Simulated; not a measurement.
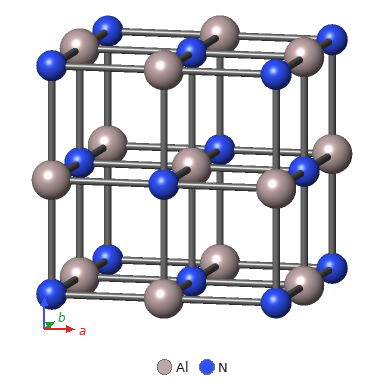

System: AlN, space group Fm-3m (No. 225). The picture shows the conventional cell.

Starting cell:
```yaml
crystal:
  lattice:
    - [0.00000, 2.03452, 2.03452]
    - [2.03452, 0.00000, 2.03452]
    - [2.03452, 2.03452, 0.00000]
  atoms:
    - { symbol: Al, position: [0.50000, 0.50000, 0.50000] }
    - { symbol: N, position: [0.00000, 0.00000, 0.00000] }
```

Method: plane-wave DFT, no spin polarisation; energies at scaled volumes of the given cell, shape and fractions fixed, counted from the fit's minimum, third-order Birch-Murnaghan fit. Level: HSE06.

k mesh 6×6×6; occupations Fermi–Dirac; smearing width 0.05 eV; potentials built-in PAW; wave cutoff 420 eV; density cutoff 1680 eV.

Predict the energy and pressure against volume. The volume takes the values 7.9161, 8.0845, 8.2530, 8.4214, 8.5898, 8.7583, 8.9267 Å³/atom.

A third-order Birch–Murnaghan fit gives V0 = 8.18 Å³/atom, B0 = 280 GPa and B′ = 3.8. The energy is 8.02 meV/atom at volume 7.9161 Å³/atom and 51.47 meV/atom at 8.9267 Å³/atom; the lowest computed point is at volume 8.2530 Å³/atom (0.54 meV/atom), and no other minimum shows. The pressure falls from 9.93 GPa at volume 7.9161 Å³/atom to −20.60 GPa at 8.9267 Å³/atom, and changes sign near 8.19 Å³/atom.

| volume (Å³/atom) | energy (meV/atom) | pressure (GPa) |
| --- | --- | --- |
| 7.9161 | 8.02 | 9.93 |
| 8.0845 | 1.00 | 3.49 |
| 8.2530 | 0.54 | −2.35 |
| 8.4214 | 5.86 | −7.62 |
| 8.5898 | 16.41 | −12.40 |
| 8.7583 | 31.69 | −16.72 |
| 8.9267 | 51.47 | −20.60 |

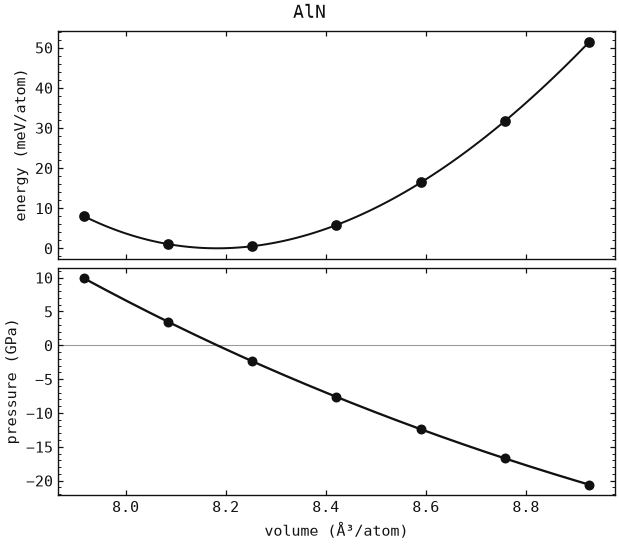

Caveats: coarse k mesh.

The HSE06 equation of state behind this (2 atoms in its input) took 38 s (wall time) on 2 threads of AMD EPYC 7R13 (Zen 3). The host was shared, and the program was a development build.
